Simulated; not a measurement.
# 4 layers of MoSe2: gaps at several levels of theory

Take 4 layers of MoSe2 out of the relaxed bulk and relax. Aim: the gap, band edges and levels at named points of 4 layers of MoSe2.

Program: an electronic-structure code. Level of theory: DFT PBE+D3(BJ), scalar-relativistic, plane waves, PAW. These are calculated values, not measurements.

That is the level of the relaxation; later steps name their own.

2 further runs of the same task are left out: 2 set aside as unsound or not needed.

### 1 The structure to begin with

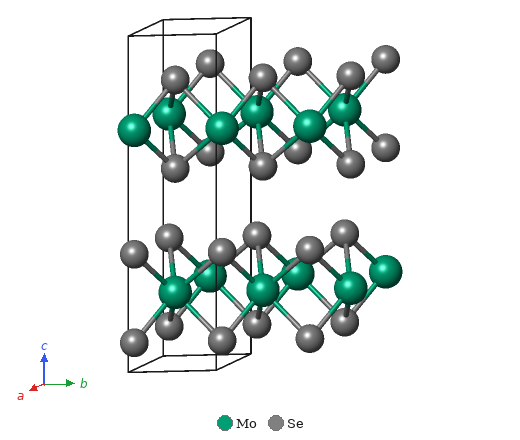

The starting structure, seen slightly off an axis (molybdenum teal, selenium grey). 2×3×1 cells are drawn.

Coordinates:

```
Mo Se
1.0
     3.27714    0.00000    0.00000
    -1.63857    2.83808    0.00000
     0.00000    0.00000   12.72721
Mo Se
2 4
Direct
  0.66667 0.33333 0.75000
  0.33333 0.66667 0.25000
  0.33333 0.66667 0.88153
  0.66667 0.33333 0.38153
  0.33333 0.66667 0.61847
  0.66667 0.33333 0.11847
```

It goes back to an entry of the Materials Project.

It is the result of an earlier relaxation at this level (volume 19.73 Å³/atom; gap on the mesh: 0.85 eV).

### 2 A first look at the start, sheet

Input file input.yaml:

```yaml
crystal:
  lattice:
    - [3.2771374993, 0.0, 0.0]
    - [-1.6385687497, 2.8380843261, 0.0]
    - [0.0, 0.0, 70.877581658]
  atoms:
    - { symbol: Se, position: [0.3333333333, 0.6666666667, 0.3417074179] }
    - { symbol: Mo, position: [0.6666666667, 0.3333333333, 0.3653254843] }
    - { symbol: Se, position: [0.3333333333, 0.6666666667, 0.3889435508] }
    - { symbol: Se, position: [0.6666666667, 0.3333333333, 0.4314904283] }
    - { symbol: Mo, position: [0.3333333333, 0.6666666667, 0.4551084948] }
    - { symbol: Se, position: [0.6666666667, 0.3333333333, 0.4787265612] }
    - { symbol: Se, position: [0.3333333333, 0.6666666667, 0.5212734388] }
    - { symbol: Mo, position: [0.6666666667, 0.3333333333, 0.5448915052] }
    - { symbol: Se, position: [0.3333333333, 0.6666666667, 0.5685095717] }
    - { symbol: Se, position: [0.6666666667, 0.3333333333, 0.6110564492] }
    - { symbol: Mo, position: [0.3333333333, 0.6666666667, 0.6346745157] }
    - { symbol: Se, position: [0.6666666667, 0.3333333333, 0.6582925821] }
  periodic: [true, true, false]
basis:
  ecutwfc: 420
kpoints:
  mp_grid: { grid: [6, 6, 1] }
hamiltonian:
  xc: pbe
  dispersion: d3bj
scf:
  occupations: { method: gaussian, width: 0.1 }
output:
  forces: true
  stress: true
  eigenvalues: true
```

Command:

```bash
dft run input.yaml --threads 8 --pin off --max-ram 22528MiB --backend cpu --events-out ev --progress --plain --runs-dir out
```

Log, shortened:

```text
[...]
SCF converged after 11 iterations
Free energy (F): -63590.000174 eV
[...]
E sigma→0 (E₀):  -63590.000174 eV
Fermi energy:    -4.490421 eV
[...]
--- Forces (eV/Å), atoms counted from 1 ---
  atom   1  Se    -0.00000000     0.00000000    -0.02970953
  atom   2  Mo     0.00000000    -0.00000000     0.00351052
  atom   3  Se    -0.00000000     0.00000000     0.02412578
  atom   4  Se     0.00000000    -0.00000000    -0.00055130
  atom   5  Mo    -0.00000000    -0.00000000     0.00058494
  atom   6  Se     0.00000000    -0.00000000     0.00233354
  atom   7  Se    -0.00000000     0.00000000    -0.00233354
  atom   8  Mo     0.00000000     0.00000000    -0.00058494
[...]
--- 2D stress c σ (N/m, compression-positive) ---
        0.329767      -0.000000       0.000000
       -0.000000       0.329767       0.000000
        0.000000       0.000000       0.000000
  P = ½ c Tr σ = 0.3298 N/m
--- Band table (eV; the first three rows and the last of 7) ---
[...]
  ° read free of the cell's end (the report's vacuum.weakly_bound_levels)
```

Run time: 5.6 s. Hardware: 8 threads of Arm Neoverse V2, shared host; peak memory 2.5 GiB.

Read-out: largest force 0.03 eV/Å, gap on this mesh 0.88 eV. By this gap the next run takes a mesh of 9×9×1 and a smearing of 0.02 eV.

### 3 The relaxation, sheet

input.yaml: that of step 2 with these lines changed.

```diff
@@ -22,3 +22,3 @@
 kpoints:
-  mp_grid: { grid: [6, 6, 1] }
+  mp_grid: { grid: [9, 9, 1] }
 hamiltonian:
@@ -27,3 +27,3 @@
 scf:
-  occupations: { method: gaussian, width: 0.1 }
+  occupations: { method: gaussian, width: 0.02 }
 output:
@@ -32 +32,10 @@
   eigenvalues: true
+  write_density: true
+  write_potential: true
+  elf: true
+  volumetric_format: npy
+relax:
+  adjacent_minimum: "off"
+  f_tol: 0.005
+  max_steps: 80
+  cell: { stress_2d_tol: 0.02 }
```

Command:

```bash
dft run input.yaml --threads 8 --pin off --max-ram 22528MiB --backend cpu --events-out ev --progress --plain --runs-dir out
```

Log:

```text
Warning: RAYON_NUM_THREADS=8 ignored (pool sized by the plan → 8); use --threads N
Engine: dft, aarch64-unknown-linux-gnu
Pseudopotentials: kind: paw
Pseudopotential: Se, paw, valence charge 16, recommended cutoff 420 eV (normal), Se.paw
Pseudopotential: Mo, paw, valence charge 14, recommended cutoff 420 eV (normal), Mo.paw
Functional definition: PBE
  parameter kappa = 0.804
  parameter beta = 0.06672455060314922
  exchange = pbe_x(kappa = kappa, mu = beta*pi^2/3)
  correlation = pbe_c(beta = beta)
Crystal: 12 atoms, lattice volume = 659.218 Å³
Basis set: ecut = 420 eV, 13113 PW (Γ), exchange–correlation on 48×48×960 points (8 copies of the dense FFT grid, shifted against one another)
Bands: 111, of which v1, the nominal top of the filled ones, is band 92 counted from 1 (91 counted from 0)
Symmetry: 12 space group operations
Space group: P-3m1 (ITA 164), of the structure as read, at distance tolerance 8.7e-5 Å
k-points: 12 of 81
Non-local potential: Se, projectors of the file, l = 0: 2, l = 1: 2, l = 2: 3, l = 3: 1
Non-local potential: Mo, projectors of the file, l = 0: 3, l = 1: 2, l = 2: 2, l = 3: 1
PAW form: soft (Blöchl's): semilocal exchange-correlation on the pseudo side does not see the compensation charge
PAW one-centre angular grid: Se, 590 points (default); XC on 64 Gauss nodes
PAW one-centre angular grid: Mo, 590 points (default); XC on 64 Gauss nodes
Initial density: superposition of atomic densities (neutral atoms: chi_scale 0, normalization atom), corrected by the library's trained network
Initial wavefunctions: pseudopotential atomic-orbital guess
Functional: x = pbe(κ = 0.804, μ = 0.2195149727645171), c = pbe(β = 0.06672455060314922)
SCF iter   1: F=—  HF=-63590.001710 eV  |F-HF|=—  |Δ(HF+E_count)|=         —  Δρ=3.20e-3  dr2=2.13e-1  ethr=1.77e-3  ⟨swp⟩=10.7  Hψ=6887  notcnv=0  defer=19
preconditioner: auto → Resta (q_TF=auto, 2.206 Å⁻¹)  ε∞=3.2  [insulator: Δε(μ)=0.910 eV  Ē_g=8.332 eV  σ=0.020 eV  W_gap=1.00  n_scr=48 (ndim 8)  ℏωp=12.3 eV  f_vac=0.636  D(μ)=0.00/eV (n_scr^D=0)  ε∞_Penn≈3.2  vacuum switching on, ρ_ref=5.0e-3 e/Å³]
SCF iter   2: F=—  HF=-63590.015151 eV  |F-HF|=—  |Δ(HF+E_count)|=   1.34e-2  Δρ=2.51e-3  dr2=3.03e-1  ethr=1.16e-4  ⟨swp⟩=4.2  Hψ=3000  notcnv=0  defer=129
SCF iter   3: F=—  HF=-63589.995454 eV  |F-HF|=—  |Δ(HF+E_count)|=   1.97e-2  Δρ=1.28e-3  dr2=5.03e-3  ethr=1.16e-4  ⟨swp⟩=3.8  Hψ=2331  notcnv=0  defer=121
SCF iter   4: F=—  HF=-63590.000680 eV  |F-HF|=—  |Δ(HF+E_count)|=   5.23e-3  Δρ=4.45e-4  dr2=9.49e-3  ethr=2.73e-6  ⟨swp⟩=3.5  Hψ=2590  notcnv=0  defer=127
SCF iter   5: F=—  HF=-63590.000047 eV  |F-HF|=—  |Δ(HF+E_count)|=   6.33e-4  Δρ=1.02e-4  dr2=4.38e-4  ethr=2.73e-6  ⟨swp⟩=2.8  Hψ=1843  notcnv=0  defer=128
SCF iter   6: F=—  HF=-63590.000025 eV  |F-HF|=—  |Δ(HF+E_count)|=   2.18e-5  Δρ=4.53e-5  dr2=2.48e-5  ethr=2.38e-7  ⟨swp⟩=3.2  Hψ=1920  notcnv=0  defer=128
SCF iter   7: F=—  HF=-63589.999724 eV  |F-HF|=—  |Δ(HF+E_count)|=   3.02e-4  Δρ=4.40e-5  dr2=4.33e-5  ethr=1.35e-8  ⟨swp⟩=3.7  Hψ=2289  notcnv=0  defer=128
SCF iter   8: F=—  HF=-63589.999719 eV  |F-HF|=—  |Δ(HF+E_count)|=   4.46e-6  Δρ=8.90e-6  dr2=1.94e-6  ethr=1.35e-8  ⟨swp⟩=2.7  Hψ=1606  notcnv=0  defer=128
SCF iter   9: F=—  HF=-63589.999720 eV  |F-HF|=—  |Δ(HF+E_count)|=   1.04e-7  Δρ=4.33e-6  dr2=3.76e-7  ethr=1.05e-9  ⟨swp⟩=2.9  Hψ=2298  notcnv=0  defer=128
iter 10 did not close the SCF: its close was put off until two iterations running show no level that it waits for move by more than its bar (scf_convergence_deferred on its scf_iter line)
SCF iter  10: F=-63589.999720 eV  HF=-63589.999720 eV  |F-HF|=2.41e-8  |Δ(HF+E_count)|=   1.20e-8  Δρ=2.31e-6  dr2=8.10e-8  ethr=5.43e-11  ⟨swp⟩=29.2  Hψ=14260  notcnv=0
iter 11 did not close the SCF: its close was put off until two iterations running show no level that it waits for move by more than its bar (scf_convergence_deferred on its scf_iter line)
SCF iter  11: F=-63589.999720 eV  HF=-63589.999720 eV  |F-HF|=1.59e-9  |Δ(HF+E_count)|=   2.09e-8  Δρ=6.70e-7  dr2=1.00e-8  ethr=4.40e-11  ⟨swp⟩=11.5  Hψ=9845  notcnv=0
SCF iter  12: F=-63589.999720 eV  HF=-63589.999720 eV  |F-HF|=6.72e-9  |Δ(HF+E_count)|=   9.19e-9  Δρ=2.74e-7  dr2=1.26e-9  ethr=5.45e-12  ⟨swp⟩=10.4  Hψ=9059  notcnv=0
SCF 1 converged in 12 iterations: F = -63589.999720 eV  dr2 = 1.26e-9
relax step   1: F+E_penalty+E_count = -63589.99971958 eV  Δ(F+E_penalty+E_count) = +0.000e0 eV  max|allowed force component| = 2.885e-2 eV/Å  Δτ_max = 0.0000 Å  P = +0.336 N/m  Ω = 659.218 Å³  fix = [c, alpha, beta]  reactions: c +0.000 N/m  (12 SCF iters, dr2 threshold 1.00e-7 eV, accepted)
[... 16 lines left out ...]
relax step   2: F+E_penalty+E_count = -63589.99944748 eV  Δ(F+E_penalty+E_count) = +2.721e-4 eV  max|allowed force component| = 2.009e-2 eV/Å  Δτ_max = 0.0178 Å  P = -0.311 N/m  Ω = 660.395 Å³  energy of the carried Pulay correction = -5.807e-5 eV  fix = [c, alpha, beta]  (9 SCF iters, dr2 threshold 5.20e-8 eV, rejected (line search))
[... 18 lines left out ...]
relax step   3: F+E_penalty+E_count = -63589.99985349 eV  Δ(F+E_penalty+E_count) = -1.339e-4 eV  max|allowed force component| = 6.794e-3 eV/Å  Δτ_max = 0.0089 Å  P = -0.035 N/m  Ω = 659.859 Å³  energy of the carried Pulay correction = -3.166e-5 eV  fix = [c, alpha, beta]  reactions: c -0.000 N/m  (14 SCF iters, accepted)
[... 13 lines left out ...]
relax step   4: F+E_penalty+E_count = -63589.99986203 eV  Δ(F+E_penalty+E_count) = -8.544e-6 eV  max|allowed force component| = 8.414e-3 eV/Å  Δτ_max = 0.0026 Å  P = -0.024 N/m  Ω = 659.710 Å³  energy of the carried Pulay correction = -2.432e-5 eV  fix = [c, alpha, beta]  reactions: c -0.000 N/m  (9 SCF iters, dr2 threshold 2.89e-9 eV, accepted)
[... 12 lines left out ...]
relax step   5: F+E_penalty+E_count = -63589.99987104 eV  Δ(F+E_penalty+E_count) = -9.003e-6 eV  max|allowed force component| = 1.529e-4 eV/Å  Δτ_max = 0.0015 Å  P = -0.002 N/m  Ω = 659.727 Å³  energy of the carried Pulay correction = -2.516e-5 eV  fix = [c, alpha, beta]  reactions: c -0.000 N/m  (8 SCF iters, dr2 threshold 4.42e-9 eV, accepted)
[... 16 lines left out ...]
relax step   6: F+E_penalty+E_count = -63589.99990080 eV  Δ(F+E_penalty+E_count) = -2.976e-5 eV  max|allowed force component| = 1.523e-4 eV/Å  Δτ_max = 0.0000 Å  P = -0.002 N/m  Ω = 659.727 Å³  fix = [c, alpha, beta]  reactions: c -0.000 N/m  stress off target by 1.83e-3 N/m on what of the cell is left free  SCF on the basis re-selected at this cell (its energy is not comparable with the rows above)  (10 SCF iters)
basis re-selected at this cell: Δ(F+E_penalty+E_count) = -2.976e-5 eV, ΔP = -0.000 N/m vs the last step (what re-selecting the basis moved, of the pressure what is left beyond the Pulay correction that the steps carried, after the strain that the cell walked since its last selection, with what the two solves' SCF thresholds leave and, on support functions, any second-order correction that the steps lacked; it is no measure of the basis error at this ecutwfc). This SCF's stress stands 1.83e-3 N/m from its target on what of the cell is left free (relax.cell.stress_2d_tol is 2.00e-2 N/m) and its largest allowed force component is 1.52e-4 eV/Å (relax.f_tol is 5.00e-3 eV/Å): within both
SCF converged after 10 iterations
an eigenvalue changed by more than its tolerance at an iteration that met the thresholds in force, so the SCF went on 1 time: the last check found none over its tolerance
Free energy (F): -63589.999901 eV
Harris-Foulkes:  -63589.999901 eV  (|F-HF|=2.33e-10)
Internal energy: -63589.999901 eV  (E = F + TS)
E sigma→0 (E₀):  -63589.999901 eV
Fermi energy:    -4.445965 eV
--- Per-component energies (eV) ---
  E_band       = -6447.365239
  E_kinetic    = 2720.611566
  E_local      = -3092957.968315  (includes V_loc(G=0)·N_el)
  E_nonlocal   = -4191.567076
  E_hartree    = 1544258.003328
  E_xc         = -1572.692497
  E_vxc        = -1708.471817  (∫ρ·V_xc dr)
  E_paw        = -28096.614655  (= ΣΔE_a)
  E_vpaw       = 1174.028100  (= ΣTr[D̂ρ^β])
  E_aug_tail   = -0.004561  (compensation charges beyond the density's cutoff)
  E_ewald      = 1516255.564816
  E_disp       = -5.332508  (pairwise vdW)
  E_smearing   = -0.000000  (= −TS)
  E_closure    = 0.000000  (closes the sum)
  Σ components = -63589.999901   (vs F -63589.999901, Δ=0.00e0)
--- Forces (eV/Å), atoms counted from 1 ---
  atom   1  Se    -0.00000000    -0.00000000    -0.00010674
  atom   2  Mo     0.00000000     0.00000000    -0.00000843
  atom   3  Se    -0.00000000    -0.00000000     0.00015228
  atom   4  Se     0.00000000     0.00000000    -0.00003859
  atom   5  Mo    -0.00000000    -0.00000000    -0.00009514
  atom   6  Se     0.00000000     0.00000000    -0.00011706
  atom   7  Se    -0.00000000    -0.00000000     0.00011706
  atom   8  Mo     0.00000000     0.00000000     0.00009514
  atom   9  Se    -0.00000000    -0.00000000     0.00003859
  atom  10  Se     0.00000000     0.00000000    -0.00015228
  atom  11  Mo     0.00000000    -0.00000000     0.00000843
  atom  12  Se     0.00000000     0.00000000     0.00010674
  max |Σ_I F_I| component: 6.36e-18 eV/Å
--- 2D stress c σ (N/m, compression-positive) ---
       -0.001829      -0.000000      -0.000000
       -0.000000      -0.001829       0.000000
       -0.000000       0.000000      -0.000000
  P = ½ c Tr σ = -0.0018 N/m
--- Band table (eV; the first three rows and the last of 12) ---
  k-point 0: bands = ["-66.0883", "-66.0883", "-66.0852", "-66.0852", "-52.7010", "-52.7010", "-52.7010", "-52.7010", "-52.7006", "-52.7006", "-52.7006", "-52.7006", "-52.6915", "-52.6915", "-52.6915", "-52.6915", "-52.6734", "-52.6734", "-52.6734", "-52.6734", "-52.6657", "-52.6657", "-52.6655", "-52.6655", "-52.6648", "-52.6648", "-52.6645", "-52.6645", "-52.6561", "-52.6561", "-52.6561", "-52.6561", "-52.6520", "-52.6518", "-52.6500", "-52.6498", "-52.6420", "-52.6420", "-52.6315", "-52.6315", "-52.6315", "-52.6315", "-52.6150", "-52.6150", "-40.2550", "-40.2550", "-40.2520", "-40.2520", "-40.0543", "-40.0543", "-40.0543", "-40.0543", "-40.0492", "-40.0492", "-40.0492", "-40.0492", "-19.7916", "-19.7015", "-19.5830", "-19.4860", "-18.8376", "-18.6741", "-18.5163", "-18.4090", "-11.3787", "-11.0871", "-10.6903", "-10.3247", "-8.1999", "-7.6221", "-7.4084", "-7.4084", "-7.3986", "-7.3986", "-7.3811", "-7.3811", "-7.3804", "-7.3804", "-6.9295", "-6.4240", "-6.4240", "-6.4008", "-6.4008", "-6.3778", "-6.3778", "-6.3701", "-6.3701", "-6.2325", "-5.9118", "-5.2805", "-5.0455", "-4.9252", "-2.4231", "-2.4231", "-2.4053", "-2.4053", "-2.3733", "-2.3733", "-2.3411", "-2.3411", "-2.2377", "-2.2377", "-2.1619", "-2.1619", "-2.0936", "-2.0936", "-2.0486", "-2.0486", "-0.5093 (-0.5107°)", "-0.5083", "0.4142"]
[... 3 lines left out ...]
  ° read free of the cell's end (the report's vacuum.weakly_bound_levels)
--- Relaxed structure (5 steps of the walk, 4 accepted, 1 SCFs on fresh bases) ---
  F+E_penalty+E_count = -63589.99990080 eV   max|allowed force component| = 1.523e-4 eV/Å   (the final SCF, on the basis selected at the relaxed cell)
  cell:  # Å, volume = 659.7275 Å³
    - [3.2784043661889988, 2.8878603942447445e-11, -4.7551781180528736e-133]
    - [-1.6392021831195092, 2.839181464983055, 7.51929079395258e-133]
    - [-1.028444871280613e-131, 1.284075251834643e-131, 70.877581658]
  atoms:
    - { symbol: Se, position: [0.3333333333333333, 0.6666666666666666, 0.3415534491257097] }
    - { symbol: Mo, position: [0.6666666666666665, 0.3333333333333333, 0.3651902460543826] }
    - { symbol: Se, position: [0.3333333333333333, 0.6666666666666666, 0.3888220221514203] }
    - { symbol: Se, position: [0.6666666666666665, 0.3333333333333333, 0.43147565260771686] }
    - { symbol: Mo, position: [0.3333333333333333, 0.6666666666666666, 0.4550890085410671] }
    - { symbol: Se, position: [0.6666666666666665, 0.3333333333333333, 0.47870220901381266] }
    - { symbol: Se, position: [0.3333333333333333, 0.6666666666666666, 0.5212977909861872] }
    - { symbol: Mo, position: [0.6666666666666665, 0.3333333333333333, 0.5449109914589326] }
    - { symbol: Se, position: [0.3333333333333333, 0.6666666666666666, 0.5685243473922831] }
    - { symbol: Se, position: [0.6666666666666665, 0.3333333333333333, 0.6111779778485795] }
    - { symbol: Mo, position: [0.3333333333333333, 0.6666666666666666, 0.6348097539456172] }
    - { symbol: Se, position: [0.6666666666666665, 0.3333333333333333, 0.65844655087429] }
```

It took 65 s on 8 threads of Arm Neoverse V2, shared host; peak memory 3.1 GiB.

Relaxation path:

| step | energy from step 1 (eV/cell) | largest force component (eV/Å) | pressure (GPa) | volume (Å³) |
| --- | --- | --- | --- | --- |
| 1 | 0.0000 | 0.0289 | n/a | 659.22 |
| 2 | 0.0003 | 0.0201 | n/a | 660.40 |
| 3 | -0.0001 | 0.0068 | n/a | 659.86 |
| 4 | -0.0001 | 0.0084 | n/a | 659.71 |
| 5 | -0.0002 | 0.0002 | n/a | 659.73 |
| 6 | -0.0002 | 0.0002 | n/a | 659.73 |

Step 1 is the start. Step 6 repeats the geometry before it on a plane-wave basis chosen anew for that cell, so its energy need not be comparable with the rows above. Step 2 was tried and not accepted.

|  | before | after | change |
| --- | --- | --- | --- |
| a (Å) | 3.277 | 3.278 | 0.0 % |
| b (Å) | 3.277 | 3.278 | 0.0 % |
| shortest distance (Å) | 2.526 | 2.527 | 0.0 % |
| space group (0.01 Å) | P-3m1 | P-3m1 | same |

Forces and stress were held to the start's 12 operations: a distortion of lower symmetry was not tested.

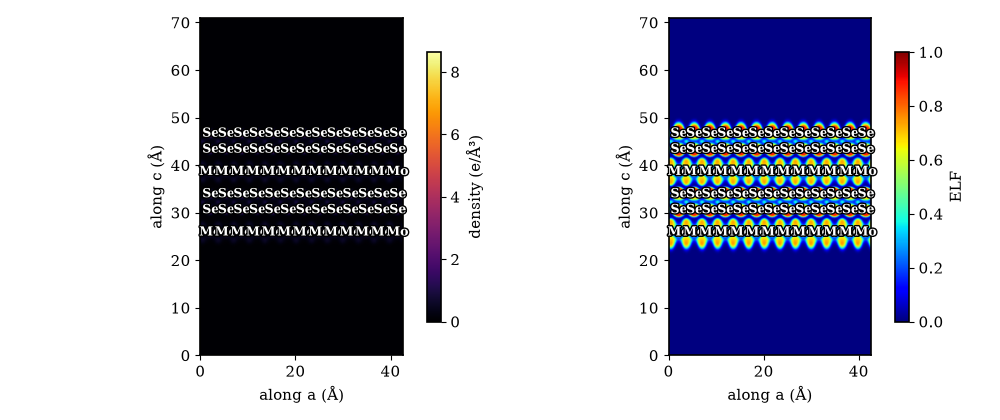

Density (left) and ELF (right) in a lattice plane of the grid's cell (edges 3.28 and 70.88 Å, at 0.333 of the third edge), which holds Mo and Se. Only atoms in the plane are labelled; the density scale stops at 8.64 e/Å³. Both are smooth fields of the valence electrons: close to the nuclei they are not physical.

Maxima of ELF outside the ion cores: 0.89 beside Se, off the lines to its neighbours, 1.1 Å from Se; 0.79 on the Se–Mo line, 0.9 Å from Se.

### 4 Energy of exfoliation

Sheet less bulk: 28.9 meV/atom, which over the bulk's in-plane cell is 37.3 meV/Å².

### 5 Band edges over the whole zone

Input file input.yaml:

```yaml
crystal:
  lattice:
    - [3.2784043662, 0.0, 0.0]
    - [-1.6392021831, 2.839181465, 0.0]
    - [0.0, 0.0, 70.877581658]
  atoms:
    - { symbol: Se, position: [0.3333333333, 0.6666666667, 0.3415534491] }
    - { symbol: Mo, position: [0.6666666667, 0.3333333333, 0.3651902461] }
    - { symbol: Se, position: [0.3333333333, 0.6666666667, 0.3888220222] }
    - { symbol: Se, position: [0.6666666667, 0.3333333333, 0.4314756526] }
    - { symbol: Mo, position: [0.3333333333, 0.6666666667, 0.4550890085] }
    - { symbol: Se, position: [0.6666666667, 0.3333333333, 0.478702209] }
    - { symbol: Se, position: [0.3333333333, 0.6666666667, 0.521297791] }
    - { symbol: Mo, position: [0.6666666667, 0.3333333333, 0.5449109915] }
    - { symbol: Se, position: [0.3333333333, 0.6666666667, 0.5685243474] }
    - { symbol: Se, position: [0.6666666667, 0.3333333333, 0.6111779778] }
    - { symbol: Mo, position: [0.3333333333, 0.6666666667, 0.6348097539] }
    - { symbol: Se, position: [0.6666666667, 0.3333333333, 0.6584465509] }
  periodic: [true, true, false]
basis:
  ecutwfc: 420
kpoints:
  mp_grid: { grid: [9, 9, 1] }
  band_path: { path: [VBM, CBM], npoints: 2 }
hamiltonian:
  xc: pbe
  dispersion: d3bj
scf:
  occupations: { method: gaussian, width: 0.02 }
output:
  forces: true
  stress: true
  eigenvalues: true
```

Command:

```bash
dft run input.yaml --threads 8 --pin off --max-ram 22528MiB --backend cpu --events-out ev --progress --plain --runs-dir out
```

Log, shortened:

```text
Warning: RAYON_NUM_THREADS=8 ignored (pool sized by the plan → 8); use --threads N
[...]
[... 4 set-up lines as earlier in the session ...]
[...]
Crystal: 12 atoms, lattice volume = 659.727 Å³
[...]
  atom   6  Se     0.00000000    -0.00000000    -0.00008865
  atom   7  Se     0.00000000     0.00000000     0.00008865
  atom   8  Mo     0.00000000    -0.00000000     0.00008811
[...]
--- 2D stress c σ (N/m, compression-positive) ---
       -0.001594       0.000000       0.000000
        0.000000      -0.001594       0.000000
        0.000000       0.000000       0.000000
  P = ½ c Tr σ = -0.0016 N/m
--- Band table (eV; the first three rows and the last of 12) ---
[...]
  ° read free of the cell's end (the report's vacuum.weakly_bound_levels)
```

Run time: 26 s. Hardware: 8 threads of Arm Neoverse V2, shared host; peak memory 3.1 GiB.

(Continued in part 2 of 4.)
